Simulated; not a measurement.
Structure data:

```
CELL_PARAMETERS angstrom
5.35748 0.00000 0.00000
0.00000 5.35748 0.00000
0.00000 0.00000 5.35748
ATOMIC_POSITIONS crystal
Pb 0.25000 0.25000 0.25000
Pb 0.75000 0.75000 0.25000
Pb 0.25000 0.75000 0.75000
Pb 0.75000 0.25000 0.75000
O 0.00000 0.00000 0.00000
O 0.50000 0.50000 0.50000
```

### Before looking at a picture, describe the arrangement of atoms.

Chemical formula Pb2O. Space group Pn-3m (No. 224), lattice primitive cubic. Its structure type: cuprite (Cu₂O) type. In the cell are 4 Pb, 2 O, which makes 2 formula units. Pb is surrounded by two O in a linear arrangement at 2.32 Å. About every O there are four Pb in a tetrahedral arrangement at 2.32 Å. The bonds build a three-dimensional framework.

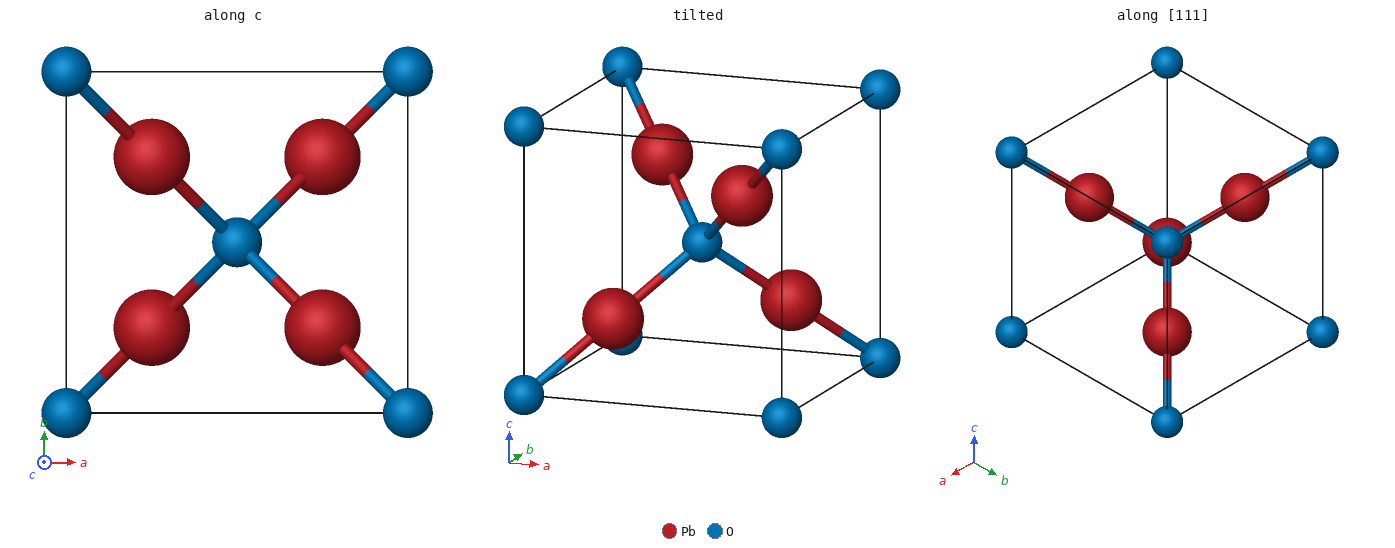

An orthographic ball-and-stick view of the structure, along the c axis, slightly off an axis and along [111]. The conventional unit cell is outlined; an atom on or near a face, edge or corner is repeated at each equivalent position. Colours: lead red, oxygen blue.

Origin of the cell: a structure based on an entry of the Crystallography Open Database. The cell was then strained or its atoms displaced on purpose. It was the input of a calculation with the program.

The r2SCAN single point behind this (6 atoms in its input) took 85 s of wall time on one thread of Intel Xeon at 2.5 GHz (Skylake/Cascade Lake), with a peak memory of 0.78 GiB. The command was `dft run input.yaml --threads 1 --pin off --max-ram 2560MiB --backend cpu --events-out ev --progress --plain --runs-dir out`. The host was shared with other jobs. The program was a development build.
